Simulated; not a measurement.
```
La I
1.0
     3.89568    0.00000    0.00000
     0.00000    3.89568    0.00000
     0.00000    0.00000   13.87624
La I
2 4
Cartesian
  0.0000 0.0000 0.0000
  1.9478 1.9478 6.9381
  1.9478 1.9478 1.8733
  0.0000 0.0000 8.8114
  0.0000 0.0000 5.0648
  1.9478 1.9478 12.0029
```

Space group I4/mmm; computed pressure about 2 GPa in this cell.

Level of theory: Kohn-Sham DFT of a periodic cell, PBE, built-in PAW.

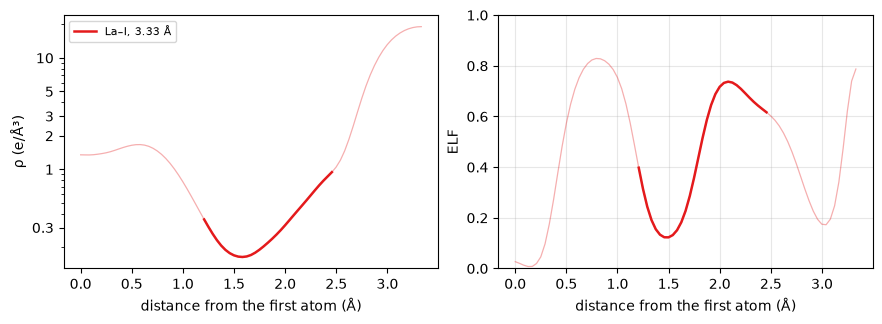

LaI$_{2}$. Valence pseudo-density and ELF along straight lines between neighbouring atoms. Thin, pale parts lie inside the atomic spheres.

The density is the valence pseudo-density of a PAW calculation; it isn't the true density close to the nuclei.

**What can be read from the curves?**

La–I (3.33 Å): ρ at the midpoint is about 0.17 e/Å³; the ELF peaks at about 0.75 in the valence shell of I, 1.2 Å from its nucleus, and drops to about 0.10 between the two atoms; no shared electron pair shows on this line.

Timing: the PBE single point behind this (3 atoms in its input) took 12 s (wall time) on 2 threads of Intel Xeon at 2.7 GHz, with a peak memory of 0.57 GiB. The host was shared with other jobs. The program was a development build.
